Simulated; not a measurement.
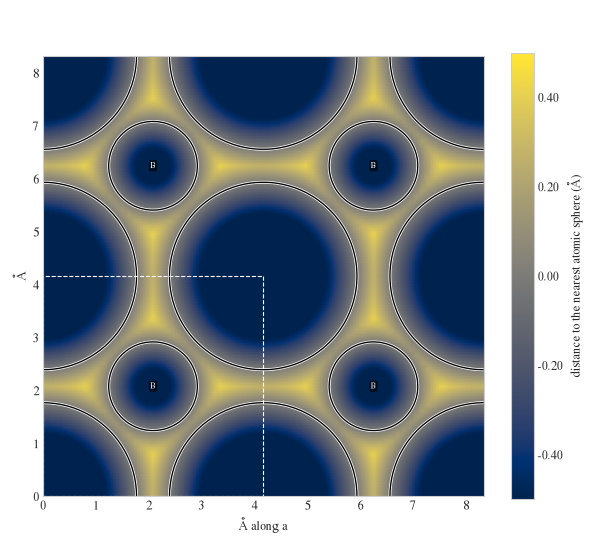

Map of the distance to the nearest atomic sphere in SrB$_{6}$ (Pm-3m), computed on the section y = 0.805 (parallel to a and c; the dashed line is one cell). The black line marks the spheres' surfaces; positive values are empty space; unlabelled circles belong to atoms above or below the section.

Hard-sphere model; covalent radii (Cordero): Sr 1.95 Å, B 0.84 Å.

The cell is taken from the end point of a relaxation with DFT PBE+D3(BJ), scalar-relativistic, plane waves, PAW.

```cif
data_structure
_symmetry_space_group_name_H-M 'Pm-3m'
_symmetry_Int_Tables_number 221
_cell_length_a 4.1658
_cell_length_b 4.1658
_cell_length_c 4.1658
_cell_angle_alpha 90.000
_cell_angle_beta 90.000
_cell_angle_gamma 90.000
_cell_volume 72.29
loop_
_atom_site_label
_atom_site_type_symbol
_atom_site_symmetry_multiplicity
_atom_site_Wyckoff_symbol
_atom_site_fract_x
_atom_site_fract_y
_atom_site_fract_z
_atom_site_occupancy
Sr1 Sr 1 a 0.00000 0.00000 0.00000 1
B1 B 6 f 0.20266 0.50000 0.50000 1
```

### Where is the largest hole in this section, and how large is it?

At 0.195, 0.805, 0.500 (fractional), where the distance reaches 0.43 Å; it is enclosed by 2 Sr + 2 B in a tetrahedral arrangement. It is the largest hole of the crystal.

### How much of the crystal lies outside the spheres?

About 36 % of the cell's volume, and 30 % of this section's area.

### What can pass through?

The largest sphere that fits anywhere has a diameter of 0.86 Å; the largest that can travel through the crystal, about 0.5 Å.

The PBE+D3(BJ) cell relaxation behind this (7 atoms in its input) took 19 s (wall time) on one thread of Arm Neoverse V1, with a peak memory of 0.35 GiB. Command: `dft run input.yaml --threads 1 --pin off --max-ram 2048MiB --backend cpu --events-out ev --progress --plain --runs-dir out`. The host was shared, and the program was a development build.
